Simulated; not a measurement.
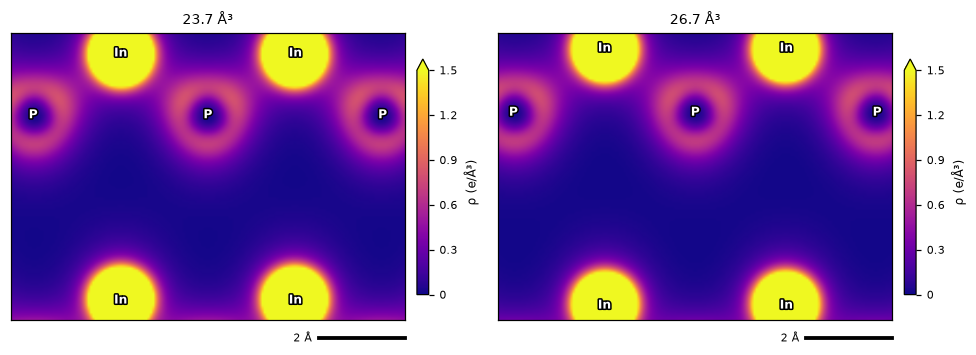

InP. The valence charge density (pseudo) of cells scaled evenly to different volumes (given per atom above each panel), on the (011̄) plane of each (indices in the axes of the cell below), at one length scale and on one colour scale.

Level of theory: Kohn-Sham DFT of a periodic cell, PBE with D4, built-in PAW.

In a PAW calculation such maps are meaningful between the atoms, not at the nuclei.

The largest cell:

```
In P
1.0
     0.00000    2.98798    2.98798
     2.98798    0.00000    2.98798
     2.98798    2.98798    0.00000
In P
1 1
Direct
  0.00000 0.00000 0.00000
  0.75000 0.75000 0.75000
```

| volume (Å³/atom) | In–P contact in the plane (Å) | ρ at its midpoint (e/Å³) | pressure (GPa) | gap on the mesh (eV) | 
| --- | --- | --- | --- | --- |
| 23.66 | 2.486 | 0.492 | 6.1 | 1.05 | 
| 25.67 | 2.555 | ? | ? | ? | 
| 26.68 | 2.588 | 0.421 | −2.5 | 0.40 | 

Q: Estimate the missing row, and compare with the calculation.

A: Over the known rows ln ρ falls by 1.53 per Å of In–P distance (the line through the two), which gives 0.443 e/Å³ at 2.555 Å; the calculation gives 0.443 e/Å³. For the pressure, a straight line in volume between the neighbouring rows gives 0.4 GPa; the calculation gives −0.3, lower because pressure rises ever faster on compression. For the gap on the mesh, a straight line in volume between the neighbouring rows gives 0.62 eV; the calculation gives 0.61.

Time and hardware: 3 timed runs behind this (PBE+D4 single point; inputs of 2 atoms) took 1.5 to 1.6 s of wall time each, on 2 threads of Arm Neoverse V2. Launch command: `dft run input.yaml --threads 2 --pin off --max-ram 5120MiB --backend cpu --events-out ev --progress --plain --runs-dir out`. The hosts were shared, so the times are rough. The program was a development build.
